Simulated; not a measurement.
# Geometry relaxation of Co2Si (part 2 of 2)

Co2Si (6 atoms in the cell); DFT PBEsol, scalar-relativistic, plane waves, PAW, no spin polarisation; cutoff 420 eV, 12×12×8 k-mesh, Gaussian smearing of 0.1 eV. The structure was made by swapping elements on the sites of another compound; it need not be a known phase. It belongs to a series of runs on one base structure; here: Ge -> Si on all its sites, cell and atoms relaxed.

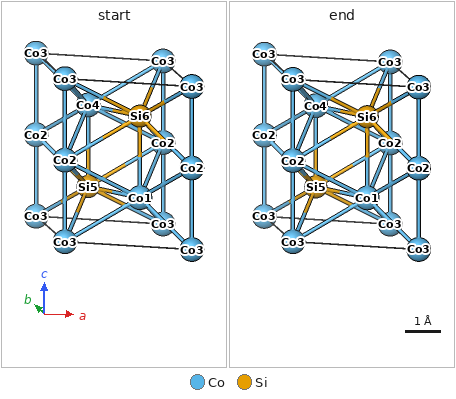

Fig. 1: Before (left) and after (right) the relaxation, at one scale (ball-and-stick view of the cell of the calculation, seen slightly off an axis). No atom moves by more than 0.005 Å relative to the cell. Cell: a = b 3.884 → 3.847 Å (−0.9 %), c 4.852 → 4.829 Å (−0.5 %). Volume −2.3 %. Among the contacts that change: Co1–Co2 2.549 → 2.528 Å, Co2–Si5 2.549 → 2.528 Å, Co1–Si5 2.242 → 2.221 Å, Co1–Si6 2.426 → 2.415 Å. The space group stays P6_3/mmc (No. 194). Over 3 geometry steps the energy falls by 5.2 meV per atom. All forces vanish by symmetry, so only the cell relaxes. The pressure goes from −5.93 to −0.04 GPa. A last SCF at the same geometry on a re-selected plane-wave basis shifts the energy by +0.2 meV per atom. (Atoms are counted from 1 in the order of the input.)

```
basis re-selected at this cell: Δ(F+E_penalty+E_count) = +1.111e-3 eV, ΔP = -0.037 GPa vs the last step (what re-selecting the basis moved, of the pressure what is left beyond the Pulay correction that the steps carried, after the strain that the cell walked since its last selection, with what the two solves' SCF thresholds leave and, on support functions, any second-order correction that the steps lacked; it is no measure of the basis error at this ecutwfc). This SCF's stress stands 4.29e-2 GPa from its target on what of the cell is left free (relax.cell.stress_tol is 1.00e-1 GPa) and its largest allowed force component is 1.14e-16 eV/Å (relax.f_tol is 1.00e-2 eV/Å): within both
SCF converged after 6 iterations
Free energy (F): -21617.726137 eV
Harris-Foulkes:  -21617.726137 eV  (|F-HF|=5.82e-11)
Internal energy: -21617.700519 eV  (E = F + TS)
E sigma→0 (E₀):  -21617.713328 eV
Entropy (-TS):   -0.025618 eV (-4.270 meV/atom)
Fermi energy:    18.072549 eV
--- Per-component energies (eV) ---
  E_band       = -905.620346
  E_kinetic    = 1923.201208
  E_local      = -12937.179009  (includes V_loc(G=0)·N_el)
  E_nonlocal   = 1880.935849
  E_hartree    = 5560.032049
  E_xc         = -749.929738
  E_vxc        = -924.467688  (∫ρ·V_xc dr)
  E_paw        = -6935.808447  (= ΣΔE_a)
  E_vpaw       = -1968.176064  (= ΣTr[D̂ρ^β])
  E_aug_tail   = 0.000200  (compensation charges beyond the density's cutoff)
  E_ewald      = -10359.769429
  E_core_change = 0.816798  (= ΣΔE_core)
  E_smearing   = -0.025618  (= −TS)
  E_closure    = 0.000000  (closes the sum)
  Σ components = -21617.726137   (vs F -21617.726137, Δ=0.00e0)
--- Forces (eV/Å), atoms counted from 1 ---
  atom   1  Co    -0.00000000     0.00000000     0.00000000
  atom   2  Co     0.00000000    -0.00000000     0.00000000
  atom   3  Co     0.00000000     0.00000000    -0.00000000
  atom   4  Co     0.00000000    -0.00000000     0.00000000
  atom   5  Si     0.00000000     0.00000000     0.00000000
  atom   6  Si     0.00000000    -0.00000000     0.00000000
  max |Σ_I F_I| component: 1.11e-16 eV/Å
--- Stress (GPa, compression-positive) ---
       -0.042922       0.000000       0.000000
       -0.000000      -0.042922       0.000000
        0.000000       0.000000      -0.024948
  P = ⅓ Tr σ = -0.0369 GPa (-0.369 kbar)
--- Band table (eV; the first three rows and the last of 95) ---
  k-point 0: bands = ["-76.3646", "-76.3247", "-76.3158", "-76.3051", "-40.0484", "-39.8552", "-39.8430", "-39.8155", "-39.8155", "-39.7808", "-39.7608", "-39.7608", "-39.6937", "-39.6937", "-39.6600", "-39.6600", "5.5374", "10.1710", "11.8222", "13.1418", "13.1418", "14.3965", "14.5852", "14.5852", "14.6092", "14.6092", "15.1462", "15.1462", "16.8396", "16.8396", "16.9135", "17.5234", "17.5234", "17.6357", "17.6357", "17.7169", "18.4423", "18.4423", "19.2103", "21.7415", "21.7792", "21.7792", "21.8182", "22.0887", "22.0887", "23.2254"]
  k-point 1: bands = ["-76.3634", "-76.3275", "-76.3140", "-76.3052", "-40.0394", "-39.8582", "-39.8424", "-39.8138", "-39.8138", "-39.7876", "-39.7638", "-39.7638", "-39.6915", "-39.6915", "-39.6608", "-39.6608", "5.6384", "9.6814", "12.2329", "13.1650", "13.1650", "14.3002", "14.3002", "14.4282", "14.8636", "14.8636", "15.1516", "15.1516", "16.8579", "16.9051", "16.9051", "17.5228", "17.5228", "17.6343", "17.6343", "17.7229", "18.3862", "18.3862", "19.4031", "21.6950", "21.7200", "21.8690", "21.8690", "22.1052", "22.1052", "23.1365"]
  k-point 2: bands = ["-76.3598", "-76.3335", "-76.3112", "-76.3055", "-40.0140", "-39.8695", "-39.8403", "-39.8090", "-39.8090", "-39.8043", "-39.7714", "-39.7714", "-39.6861", "-39.6861", "-39.6634", "-39.6634", "5.9382", "8.7954", "12.9132", "13.2352", "13.2352", "14.0075", "14.0075", "14.4738", "15.0624", "15.0624", "15.1689", "15.1689", "16.7445", "17.0862", "17.0862", "17.5256", "17.5256", "17.5916", "17.6298", "17.6298", "18.2259", "18.2259", "20.0828", "21.4635", "21.6991", "22.1319", "22.1319", "22.1569", "22.1569", "22.9360"]
  k-point 94: bands = ["-76.3387", "-76.3387", "-76.3162", "-76.3162", "-39.9431", "-39.9431", "-39.8660", "-39.8660", "-39.7891", "-39.7891", "-39.7435", "-39.7435", "-39.7075", "-39.7075", "-39.6485", "-39.6485", "9.4719", "9.4719", "11.6115", "11.6115", "12.5097", "12.5097", "14.5130", "14.5130", "15.4211", "15.4211", "15.7312", "15.7312", "16.1255", "16.1255", "16.5261", "16.5261", "17.1919", "17.1919", "17.5069", "17.5069", "17.7290", "17.7290", "17.8031", "17.8031", "18.9000", "18.9000", "24.6996", "24.6996", "25.2549", "25.2549"]
--- Relaxed structure (4 steps of the walk, 4 accepted, 1 SCFs on fresh bases) ---
  F+E_penalty+E_count = -21617.72613732 eV   max|allowed force component| = 1.141e-16 eV/Å   (the final SCF, on the basis selected at the relaxed cell)
  cell:  # Å, volume = 61.8919 Å³
    - [3.8468394027199877, 2.8593577072896547e-11, 0.0]
    - [-1.9234197013847565, 3.3314606470201693, 0.0]
    - [0.0, 0.0, 4.8294183033973335]
  atoms:
    - { symbol: Co, position: [0.6666666666666666, 0.33333333333333337, 0.25] }
    - { symbol: Co, position: [-7.636809891906839e-35, -1.916175744672607e-35, 0.5] }
    - { symbol: Co, position: [-7.43764084835559e-35, -1.9310876181742247e-35, 0.0] }
    - { symbol: Co, position: [0.3333333333333333, 0.6666666666666667, 0.75] }
    - { symbol: Si, position: [0.3333333333333333, 0.6666666666666667, 0.25] }
    - { symbol: Si, position: [0.6666666666666666, 0.33333333333333337, 0.75] }
```

## Trajectory as extended XYZ (Å, eV, eV/Å), 5 frames, from step=1 to step=5
```
6
Lattice="3.8837 0.0000 0.0000 -1.9419 3.3634 0.0000 0.0000 0.0000 4.8519" Properties=species:S:1:pos:R:3:forces:R:3 step=1 energy=-21617.69614 pressure_GPa=-5.93
Co    1.9419    1.1211    1.2130    0.0000   0.0000   0.0000
Co    0.0000    0.0000    2.4260    0.0000   0.0000   0.0000
Co    0.0000    0.0000    0.0000    0.0000   0.0000   0.0000
Co    0.0000    2.2423    3.6389    0.0000   0.0000   0.0000
Si    0.0000    2.2423    1.2130    0.0000   0.0000   0.0000
Si    1.9419    1.1211    3.6389    0.0000   0.0000   0.0000
6
Lattice="3.8634 0.0000 0.0000 -1.9317 3.3458 0.0000 0.0000 0.0000 4.8375" Properties=species:S:1:pos:R:3:forces:R:3 step=2 energy=-21617.72089 pressure_GPa=-2.65
Co    1.9317    1.1153    1.2094    0.0000   0.0000   0.0000
Co    0.0000    0.0000    2.4188    0.0000   0.0000   0.0000
Co    0.0000    0.0000    0.0000    0.0000   0.0000   0.0000
Co    0.0000    2.2305    3.6281    0.0000   0.0000   0.0000
Si    0.0000    2.2305    1.2094    0.0000   0.0000   0.0000
Si    1.9317    1.1153    3.6281    0.0000   0.0000   0.0000
6
Lattice="3.8462 0.0000 0.0000 -1.9231 3.3309 0.0000 0.0000 0.0000 4.8287" Properties=species:S:1:pos:R:3:forces:R:3 step=3 energy=-21617.72726 pressure_GPa=0.13
Co    1.9231    1.1103    1.2072    0.0000   0.0000   0.0000
Co    0.0000    0.0000    2.4143    0.0000   0.0000   0.0000
Co    0.0000    0.0000    0.0000    0.0000   0.0000   0.0000
Co    0.0000    2.2206    3.6215    0.0000   0.0000   0.0000
Si    0.0000    2.2206    1.2072    0.0000   0.0000   0.0000
Si    1.9231    1.1103    3.6215    0.0000   0.0000   0.0000
6
Lattice="3.8468 0.0000 0.0000 -1.9234 3.3315 0.0000 0.0000 0.0000 4.8294" Properties=species:S:1:pos:R:3:forces:R:3 step=4 energy=-21617.72725 pressure_GPa=-0.00
Co    1.9234    1.1105    1.2074    0.0000   0.0000   0.0000
Co    0.0000    0.0000    2.4147    0.0000   0.0000   0.0000
Co    0.0000    0.0000    0.0000    0.0000   0.0000   0.0000
Co    0.0000    2.2210    3.6221    0.0000   0.0000   0.0000
Si    0.0000    2.2210    1.2074    0.0000   0.0000   0.0000
Si    1.9234    1.1105    3.6221    0.0000   0.0000   0.0000
6
Lattice="3.8468 0.0000 0.0000 -1.9234 3.3315 0.0000 0.0000 0.0000 4.8294" Properties=species:S:1:pos:R:3:forces:R:3 step=5 energy=-21617.72614 pressure_GPa=-0.04
Co    1.9234    1.1105    1.2074    0.0000   0.0000   0.0000
Co    0.0000    0.0000    2.4147    0.0000   0.0000   0.0000
Co    0.0000    0.0000    0.0000    0.0000   0.0000   0.0000
Co    0.0000    2.2210    3.6221    0.0000   0.0000   0.0000
Si    0.0000    2.2210    1.2074    0.0000   0.0000   0.0000
Si    1.9234    1.1105    3.6221    0.0000   0.0000   0.0000
```

This output came from the following input.

## The input
```yaml
crystal:
  lattice:
    - [3.8837066505, 0.0, 0.0]
    - [-1.9418533253, 3.3633886202, 0.0]
    - [0.0, 0.0, 4.8519159038]
  atoms:
    - { symbol: Co, position: [0.6666666667, 0.3333333333, 0.25] }
    - { symbol: Co, position: [0.0, 0.0, 0.5] }
    - { symbol: Co, position: [0.0, 0.0, 0.0] }
    - { symbol: Co, position: [0.3333333333, 0.6666666667, 0.75] }
    - { symbol: Si, position: [0.3333333333, 0.6666666667, 0.25] }
    - { symbol: Si, position: [0.6666666667, 0.3333333333, 0.75] }
basis:
  ecutwfc: 420
kpoints:
  mp_grid: { grid: [12, 12, 8] }
hamiltonian:
  xc: pbesol
scf:
  occupations: { method: gaussian, width: 0.1 }
output:
  forces: true
  stress: true
  eigenvalues: true
relax:
  adjacent_minimum: "off"
  f_tol: 0.01
  max_steps: 60
  cell: { stress_tol: 0.1 }
```

Launched with:
```bash
dft run input.yaml --threads 1 --pin off --max-ram 2560MiB --backend cpu --events-out ev --progress --plain --runs-dir out
```

## Key numbers

- outcome: converged
- space group (tolerance 0.01 Å): P6₃/mmc (194)
- electrons treated: 76
- free energy: −21617.7261 eV
- Fermi energy: 18.073 eV
- gap on the k-point mesh: none (metallic)
- pressure: −0.04 GPa
- final volume: 61.89 Å³
- largest force (length of the vector) at the end: under 0.001 eV/Å
- final cell: a = 3.847 Å, b = 3.847 Å, c = 4.829 Å, α = 90.00°, β = 90.00°, γ = 120.00°
- hardware: 1 thread of Arm Neoverse V2, 24 GiB of memory available, shared host
- wall time: 86 s
- peak memory: 0.48 GiB

## Notes

The run has no spin polarisation, so a magnetic state may lie lower.
